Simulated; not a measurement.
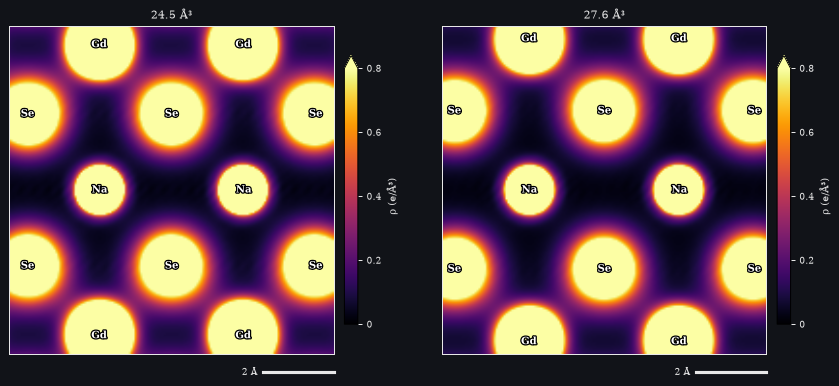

NaGdSe2. The valence pseudo-density of cells scaled evenly to different volumes (given per atom above each panel), on the (110) plane of each (indices in the axes of the cell below), at one length scale and on one colour scale.

A structure from a database of computed crystals, not necessarily the ambient phase; spin-polarised.

Theory: Kohn-Sham DFT of a periodic cell, PBE, built-in PAW.

In a PAW calculation such maps are meaningful between the atoms, not at the nuclei.

The largest cell:

```xyz
4
Lattice="4.2525 0.0000 0.0000 -2.1263 1.2276 7.0479 2.1263 -3.6828 0.0000" Properties=species:S:1:pos:R:3 pbc="T T T"
Gd    0.0000    0.0000    0.0000
Se    0.0000    0.0000    5.4015
Se    4.2525   -2.4552    1.6464
Na    2.1263   -1.2276    3.5240
```

| volume (Å³/atom) | Gd–Se contact in the plane (Å) | ρ at its midpoint (e/Å³) | pressure (GPa) | gap on the mesh (eV) | largest moment (μB) | 
| --- | --- | --- | --- | --- | --- |
| 24.47 | 2.840 | 0.302 | 4.5 | 1.40 | 6.90 | 
| 26.55 | 2.918 | ? | ? | ? | ? | 
| 27.59 | 2.956 | 0.252 | −1.9 | 1.18 | 6.92 | 

Question: What values belong in the row with question marks?

Answer: Over the known rows ln ρ falls by 1.56 per Å of Gd–Se distance (the line through the two), which gives 0.267 e/Å³ at 2.918 Å; the calculation gives 0.266 e/Å³. For the pressure, a straight line in volume between the neighbouring rows gives 0.2 GPa; the calculation gives −0.2, lower because pressure rises ever faster on compression. For the gap on the mesh, a straight line in volume between the neighbouring rows gives 1.25 eV; the calculation gives 1.26. For the largest moment, a straight line in volume between the neighbouring rows gives 6.91 μB; the calculation gives 6.91.

Run times: 3 timed runs behind this (PBE single point; inputs of 4 atoms) needed 26 to 31 s of wall time each, on 2 threads of Arm Neoverse V1. Launch command: `dft run input.yaml --threads 2 --pin off --max-ram 5120MiB --backend cpu --events-out ev --progress --plain --runs-dir out`. The hosts were shared with other jobs. The program was a development build.
